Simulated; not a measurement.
```
CELL_PARAMETERS angstrom
3.30900 0.00000 0.00000
0.00000 4.56900 0.00000
-2.77045 0.00000 4.59082
ATOMIC_POSITIONS crystal
Cu 0.00000 0.00000 0.00000
Cu 0.00000 0.50000 0.50000
F 0.25580 0.29680 0.29510
F 0.74420 0.79680 0.20490
F 0.74420 0.70320 0.70490
F 0.25580 0.20320 0.79510
```

Space group P2₁/c; computed pressure about −2 GPa in this cell; computed without spin polarisation.

All numbers below come from DFT PBEsol, scalar-relativistic, plane waves, PAW.

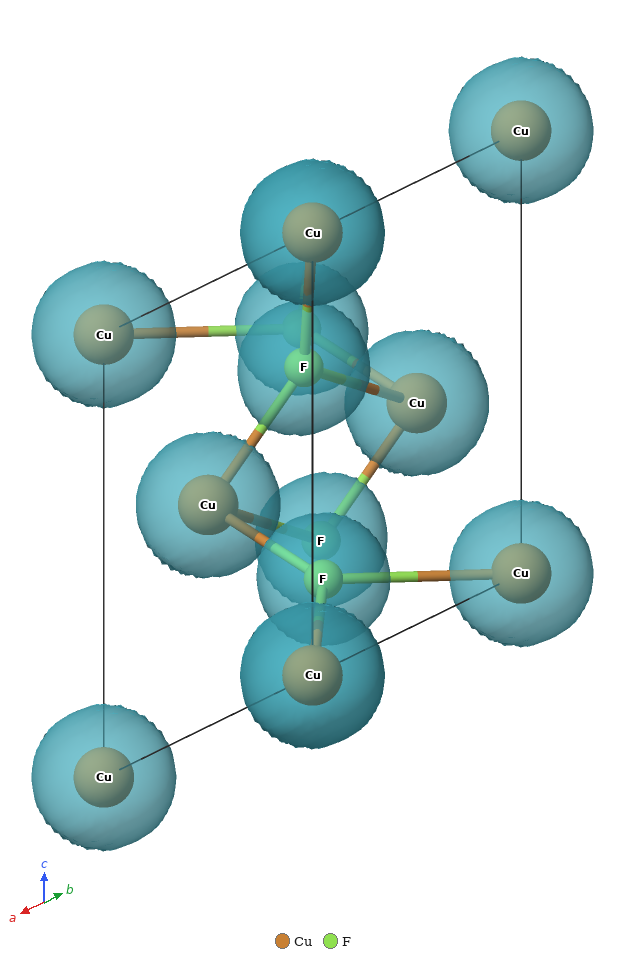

CuF2. Isosurface of the valence charge density (pseudo) at 0.8 e/Å³ (cyan), seen along [110]. Sticks mark near contacts.

The density is the valence pseudo-density of a PAW calculation; it isn't the true density close to the nuclei.

Q: Which contacts does the surface bridge?

A: At this value the density breaks into separate islands; it holds about 85 % of the electrons treated as valence (semicore included). It bridges none of the near contacts. It is pinched off along the shortest Cu–F (1.92 Å) contacts. On the grid the lowest density along these lines, outside the cores, is 0.61 e/Å³ (Cu–F, 1.92 Å).

Q: Does the calculation give a band gap?

A: It has no gap at the Fermi level in this calculation; for some compounds with open d or f shells that is a failure of the functional, or of the magnetic order tried, and not a property.

Time and hardware: the PBEsol single point behind this (6 atoms in its input) needed 38 s on one thread of Arm Neoverse V2, with a peak memory of 0.66 GiB. Launch command: `dft run input.yaml --threads 1 --pin off --max-ram 2560MiB --backend cpu --events-out ev --progress --plain --runs-dir out`. The host was shared, and the program was a development build.
